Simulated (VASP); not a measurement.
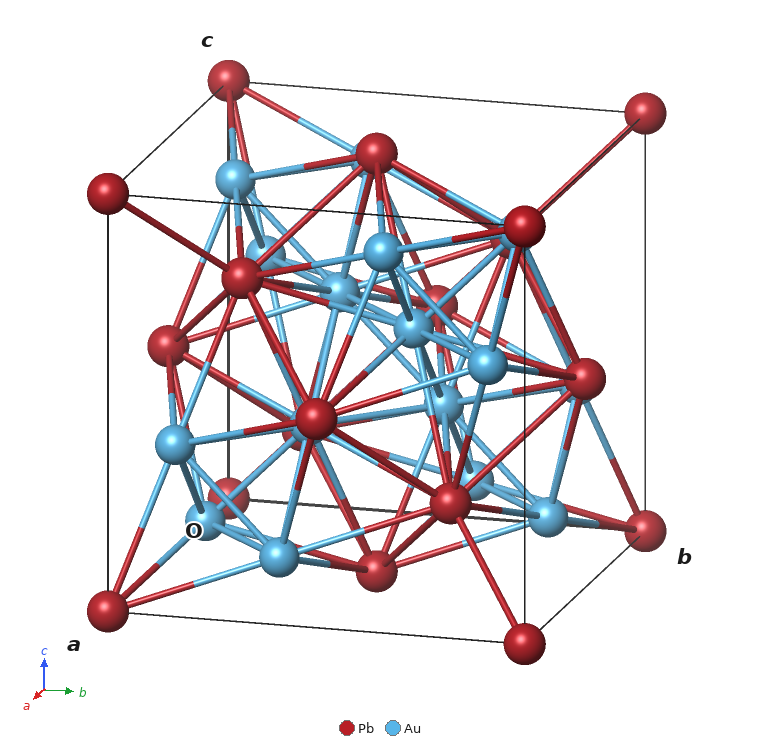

Crystal: PbAu2, the end point of a relaxation with VASP 6.6.1, VASP Kohn-Sham DFT of a periodic cell, PBE, VASP PAW PBE potentials, materialsproject. One unit cell is drawn above. The drawing is computed from the coordinates (standard cell, symmetry found to 0.002 Å).

```cif
data_structure
_symmetry_space_group_name_H-M 'P 1'
_symmetry_Int_Tables_number 1
_cell_length_a 8.1101
_cell_length_b 8.1101
_cell_length_c 8.1101
_cell_angle_alpha 90.000
_cell_angle_beta 90.000
_cell_angle_gamma 90.000
_cell_volume 533.44
loop_
_atom_site_label
_atom_site_type_symbol
_atom_site_fract_x
_atom_site_fract_y
_atom_site_fract_z
_atom_site_occupancy
Pb1 Pb 0.25000 0.25000 0.25000 1
Pb2 Pb 0.50000 0.00000 0.50000 1
Au1 Au 0.37500 0.62500 0.37500 1
Au2 Au 0.37500 0.87500 0.12500 1
Au3 Au 0.12500 0.87500 0.37500 1
Au4 Au 0.12500 0.62500 0.12500 1
Pb3 Pb 0.25000 0.75000 0.75000 1
Pb4 Pb 0.50000 0.50000 0.00000 1
Au5 Au 0.37500 0.12500 0.87500 1
Au6 Au 0.37500 0.37500 0.62500 1
Au7 Au 0.12500 0.37500 0.87500 1
Au8 Au 0.12500 0.12500 0.62500 1
Pb5 Pb 0.75000 0.25000 0.75000 1
Pb6 Pb 0.00000 0.00000 0.00000 1
Au9 Au 0.87500 0.62500 0.87500 1
Au10 Au 0.87500 0.87500 0.62500 1
Au11 Au 0.62500 0.87500 0.87500 1
Au12 Au 0.62500 0.62500 0.62500 1
Pb7 Pb 0.75000 0.75000 0.25000 1
Pb8 Pb 0.00000 0.50000 0.50000 1
Au13 Au 0.87500 0.12500 0.37500 1
Au14 Au 0.87500 0.37500 0.12500 1
Au15 Au 0.62500 0.37500 0.37500 1
Au16 Au 0.62500 0.12500 0.12500 1
```

What is its point group?

m-3m (Oh), order 48, cubic system: three fourfold axes, four threefold axes, six twofold axes, nine mirror planes, an inversion centre.

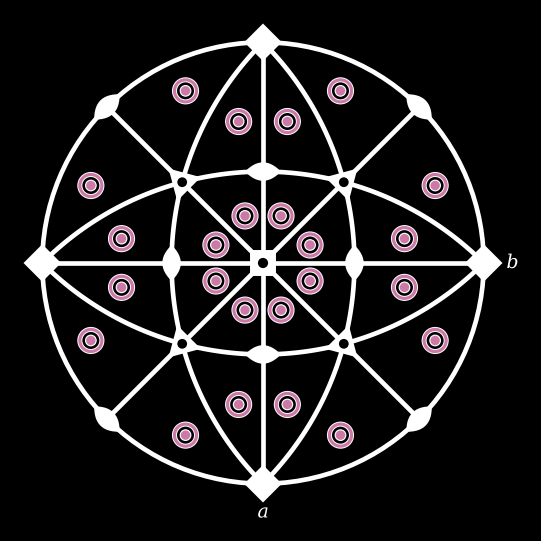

Stereographic projection: filled dots lie in the upper hemisphere, open rings in the lower; heavy lines are mirror planes (a heavy rim: a mirror in the plane of the page); lens, triangle, square and hexagon are 2-, 3-, 4- and 6-fold axes, a lens in an open square is −4, a triangle in an open hexagon −6; thin dashed diameters join the ends of axes that lie in the page; a small open circle marks inversion. The poles are one general form. The c axis points at the viewer.

What does this class allow?

Class m-3m is centrosymmetric, so neither piezoelectric nor pyroelectric; it is not chiral. Its Laue class is m-3m.

Timing: the PBE cell relaxation behind this (6 atoms in its input) took 10 min of wall time on one MPI rank of Intel Xeon Platinum 8259CL (Skylake/Cascade Lake). The command was `mpirun -np 1 vasp_std > vasp.out`. The host was shared with other jobs.
